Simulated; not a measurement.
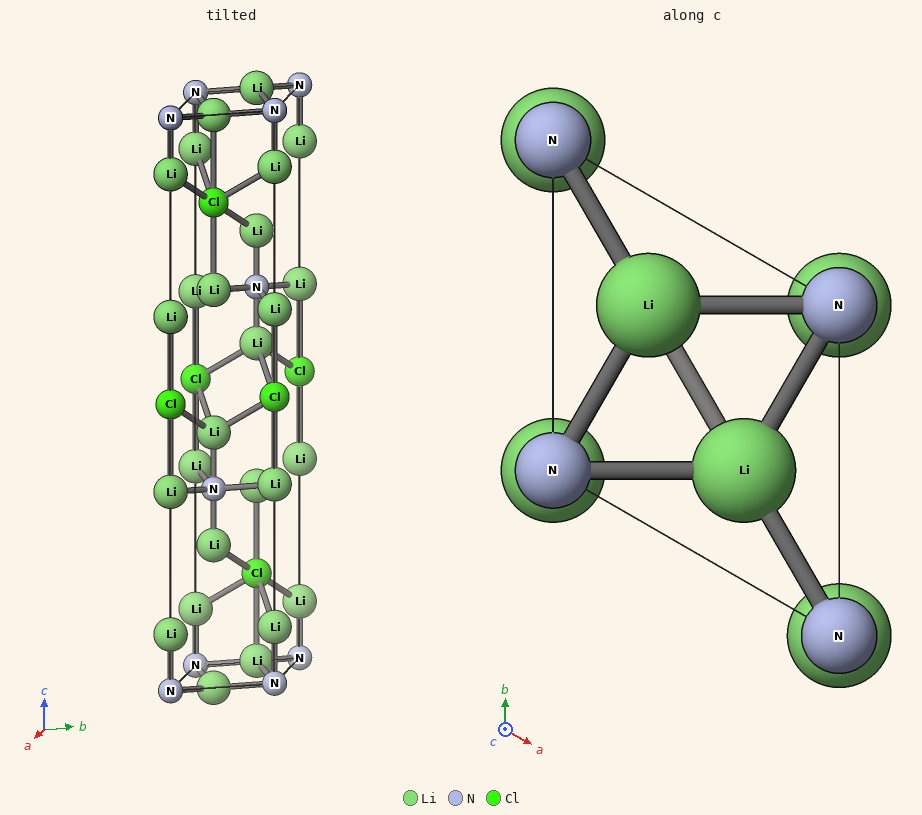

The crystal in a ball-and-stick representation, seen slightly off an axis and along the c axis. Atoms at the boundary of the conventional unit cell (the box) are drawn once for each face, edge or corner they touch.

Li₄NCl, space group R-3m (No. 166), a = 3.478 Å, b = 3.478 Å, c = 18.914 Å, α = 90.00°, β = 90.00°, γ = 120.00°. The model was built from a structure listed in the Materials Project. The cell was then strained or its atoms displaced on purpose. It was run through an electronic-structure code as a DFT input.

This one geometry was computed with an electronic-structure code (DFT, plane waves, PAW) at three levels of theory: PBE, HSE06 and r2SCAN. It was relaxed with r2SCAN and then strained.

### How does the band gap change with the level of theory?

PBE: a gap of 1.65 eV, indirect; r2SCAN: a gap of 2.08 eV, indirect; HSE06: a gap of 2.68 eV, indirect.

### Collect the results in a table.

| level | cutoff (eV) | k-mesh of the run's cell | gap (eV) | pressure (GPa) |
| --- | --- | --- | --- | --- |
| PBE | 420 | 8×8×8 | 1.65 | 7.8 |
| HSE06 | 420 | 6×6×6 | 2.68 | 6.4 |
| r2SCAN | 500 | 8×8×8 | 2.08 | 6.8 |

Gaps are taken on the k-mesh, the band path or extra points of each run.

Wall time of the runs with 6 atoms in the input: PBE single point, 2.6 s; r2SCAN single point, 7.9 s; HSE06 single point, 2.9 min. They ran on 4 threads of Arm Neoverse N1. The times give a sense of scale, and aren't a controlled comparison. The hosts were shared, so the times are rough. The program was a development build.
